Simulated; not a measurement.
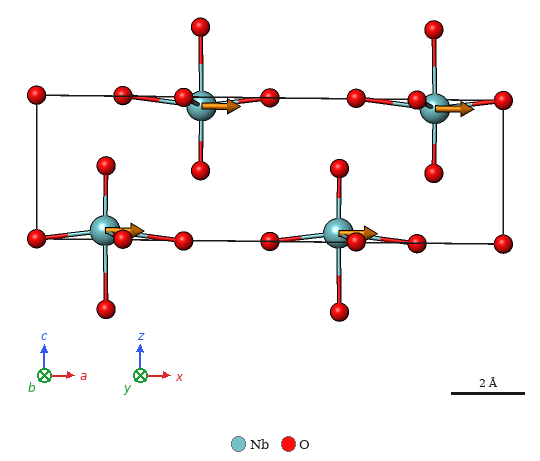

Energy scan for a crystal of Nb2O5 (C2/m), in which the whole Nb sublattice is shifted rigidly, along Cartesian [1 0 0], all else fixed. The picture shows the reference cell. The orange arrows give the direction of positive displacement. Style: ball-and-stick. Shown: the conventional cell (2 times the calculation's cell), repeated 1 × 2 × 1 with one cell outlined, along the b axis. Lengths and directions refer to the drawn axes.

Method: DFT PBEsol, scalar-relativistic, plane waves, PAW. Settings: plane-wave cutoff 420 eV; k-point mesh 8 × 8 × 8; occupations gaussian; smearing width 0.05 eV; no spin polarisation. Energies (free energies at the smearing named) are counted from the relaxed crystal.

Input file:
```yaml
crystal:
  lattice:
    - [6.4340885832, -1.9102044668, 0.0101819151]
    - [6.4340885832, 1.9102044668, 0.0101819151]
    - [-0.0519054311, 0.0, 3.9579914089]
  atoms:
    - { symbol: Nb, position: [0.8533779805, 0.8533779805, 0.9376219976] }
    - { symbol: Nb, position: [0.1466220195, 0.1466220195, 0.0623780024] }
    - { symbol: O, position: [0.8511423768, 0.8511423768, 0.4867474222] }
    - { symbol: O, position: [0.1488576232, 0.1488576232, 0.5132525778] }
    - { symbol: O, position: [0.0, 0.0, 0.0] }
    - { symbol: O, position: [0.6848451588, 0.6848451588, 0.0037574677] }
    - { symbol: O, position: [0.3151548412, 0.3151548412, 0.9962425323] }
basis:
  ecutwfc: 420
kpoints:
  mp_grid: { grid: [8, 8, 8] }
hamiltonian:
  xc: pbesol
scf:
  occupations: { method: gaussian, width: 0.05 }
output:
  forces: true
  stress: true
  eigenvalues: true
```

Command:
```bash
dft run input.yaml --threads 2 --pin off --max-ram 5120MiB --backend cpu --events-out ev --progress --plain --runs-dir out
```

What energies does the calculation give (the displacement: −0.200, −0.150, −0.100, −0.050, 0.000, 0.025, 0.050, 0.075, 0.100, 0.125, 0.150, 0.175, 0.200 Å)?

```tsv
displacement (Å)	E − E(ref) (meV/cell)
−0.200	498
−0.150	250
−0.100	101
−0.050	24
0.000	0
0.025	6
0.050	24
0.075	55
0.100	101
0.125	165
0.150	250
0.175	360
0.200	498
```

Points that are alike by symmetry were computed once.

Of the computed points the lowest is at the displacement 0.00 Å, 0 meV/cell. A fit over the points gives a curvature at zero of about 19 eV/Å² per cell. The well is symmetric. At the highest point the shortest interatomic distance is 1.70 Å, against 1.78 Å in the reference. The distortion takes the space group from C2/m to Cm.

As a plot (hollow markers are points alike by symmetry):

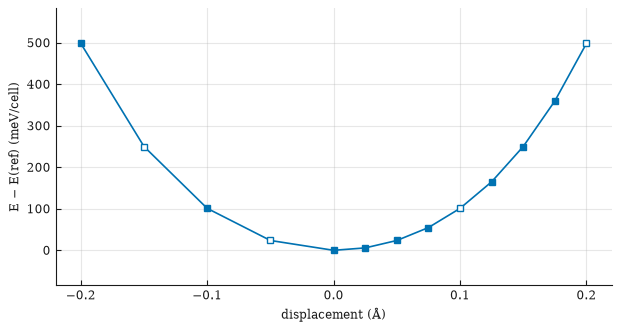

Run times: 9 of the runs behind this (PBEsol single point; inputs of 7 atoms) took 13 to 21 s of wall time each (median 14 s), on 2 threads of Intel Xeon 6975P-C (Granite Rapids) or Intel Xeon at 2.7 GHz. The hosts were shared, and the program was a development build.
